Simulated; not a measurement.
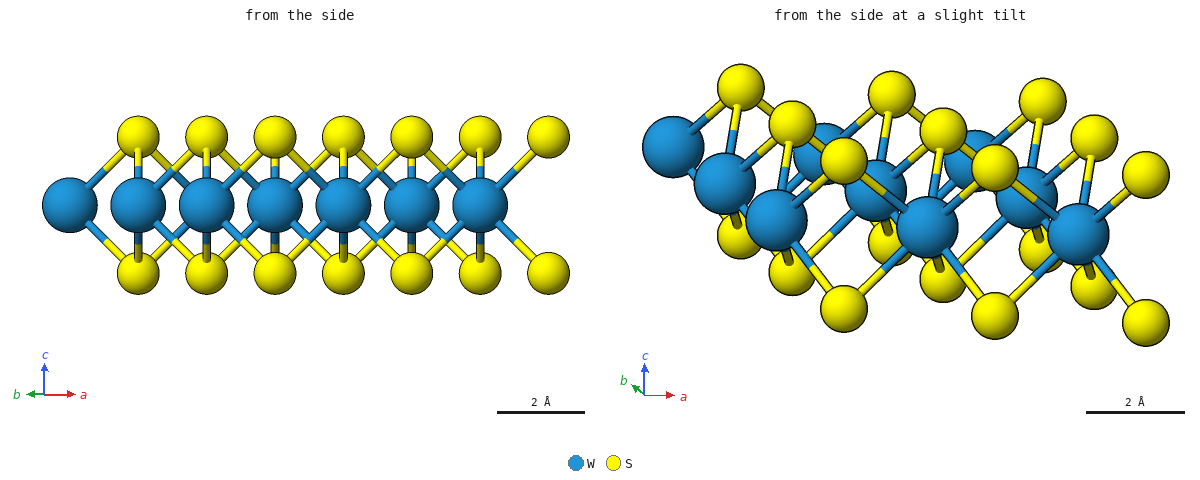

A ball-and-stick picture of a periodic sheet, seen from the side and from the side at a slight tilt. The surface normal points up in side views; the vacuum is left out. 3×3 cells are drawn in the plane, with atoms at the edges repeated.

The cell holds 1 W, 2 S.

### What is exposed at the top and at the bottom?

The top face ends in S, the bottom face in S. The two faces are alike.

### How far apart are the outermost atoms along the normal?

About 3.1 Å from the lowest to the highest atom.

### Count the planes and say what each contains, starting at the top.

Three planes: S / W / S.

### Describe the bonding.

W bonds to six S in a trigonal prismatic arrangement at about 2.4 Å. Each S atom is coordinated by three W in a trigonal pyramidal arrangement at about 2.4 Å. Some metal-metal contacts may not be counted. The contacts within bonding distance build WS2 layers parallel to the surface.

The structure was taken from a structure listed in the Materials Project. Later steps of the study changed the cell or its atoms. The atoms were relaxed in a fixed cell with DFT PBEsol, scalar-relativistic, plane waves, PAW.

The PBEsol relaxation behind this (3 atoms in its input) took 24 s of wall time on one thread of AMD EPYC 9R45 (Zen 5), with a peak memory of 0.54 GiB. Command: `dft run input.yaml --threads 1 --pin off --max-ram 2560MiB --backend cpu --events-out ev --progress --plain --runs-dir out`. The host was shared, and the program was a development build.
